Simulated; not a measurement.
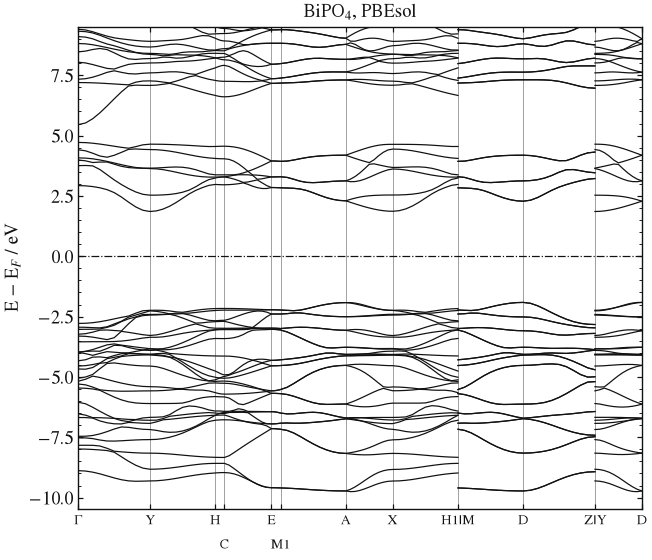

Band structure. Energies are counted from the Fermi level.

Calculation on BiPO$_{4}$, space group P2_1/m, close to Cmcm, 12 atoms in the cell; a = 4.72 Å, b = 7.17 Å, c = 4.72 Å, α = 90.00°, β = 95.40°, γ = 90.00°.

Method: PBEsol, built-in PAW, no spin polarisation, no spin-orbit coupling, 6×4×6 k mesh, 420 eV cutoff, Fermi-Dirac smearing of 0.05 eV.

**Read off the fundamental gap and say whether it is direct.**

The bands leave a gap. The gap along this path is 3.77 eV and indirect, from the valence-band top at D to the conduction-band bottom at Y; the smallest direct gap is 4.08 eV, between Y and D. At X the lowest conduction band lies only 0.01 eV higher. At A the top valence band lies only 0.01 eV lower.

**How much do the top valence band and the lowest conduction band disperse along the path?**

The top valence band spans 0.9 eV and the lowest conduction band 1.4 eV.

Spin-orbit coupling is left out, which matters for Bi. The PAW data sets were made with another functional. The cell comes from a database of computed structures, and whether it is the stable form of this composition wasn't checked. In reduced coordinates of the cell that was run, Y is (0, 0, 0.5), H is (−0.457, 0, 0.543), C is (−0.5, 0, 0.5), E is (−0.5, 0.5, 0.5), M1 is (−0.543, 0.5, 0.457), A is (−0.5, 0.5, 0), X is (−0.5, 0, 0), H1 is (−0.543, 0, 0.457), M is (−0.457, 0.5, 0.543), D is (0, 0.5, 0.5) and Z is (0, 0.5, 0).

Cost: the PBEsol band structure behind this (12 atoms in its input) took 26 s of wall time on 4 threads of Intel Xeon Platinum 8488C (Sapphire Rapids), with a peak memory of 1.2 GiB. Command: `dft run input.yaml --threads 4 --pin off --max-ram 11264MiB --backend cpu --events-out ev --progress --plain --runs-dir out`. The host was shared, so the time is rough. The program was a development build.
